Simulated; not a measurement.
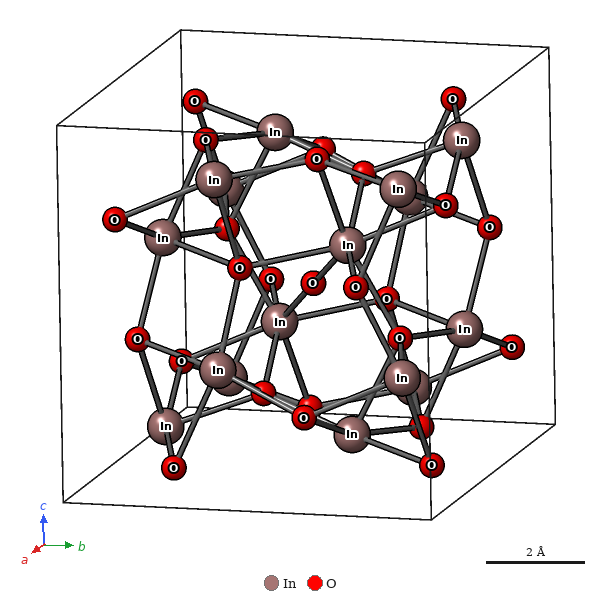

The crystal in a ball-and-stick representation, seen slightly off an axis. The frame is the supercell; atoms at its boundary are shown with their periodic copies. The host is In$_{2}$O$_{3}$, in a cell of 40 sites, and the cell is neutral.

Name the defect and give its surroundings.

Answer. An interstitial oxygen atom. It is bonded to two In in a linear arrangement at about 2.1 Å.

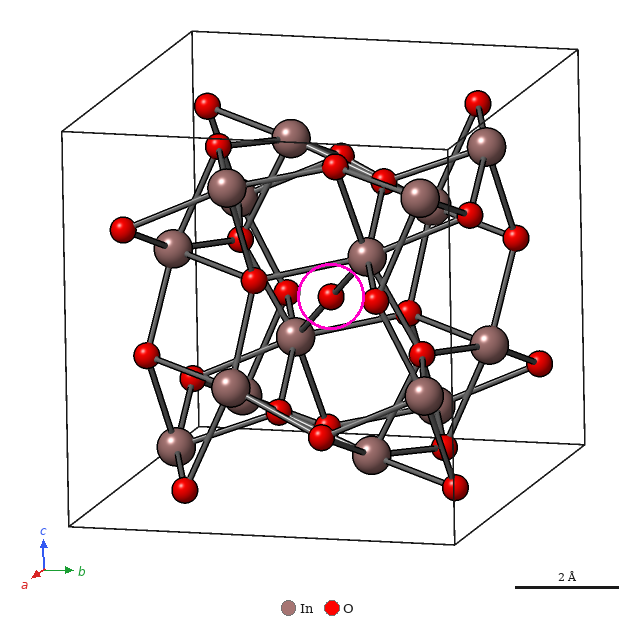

The same cell with a ring at the defect's site.

The atoms were relaxed in the host's cell with the program, DFT PBE, scalar-relativistic, plane waves, PAW.

Timing: the PBE relaxation behind this (41 atoms in its input) took 94 s of wall time on 8 threads of Arm Neoverse V1, with a peak memory of 2.4 GiB. The machine was shared, so the time is rough. The program was a development build.
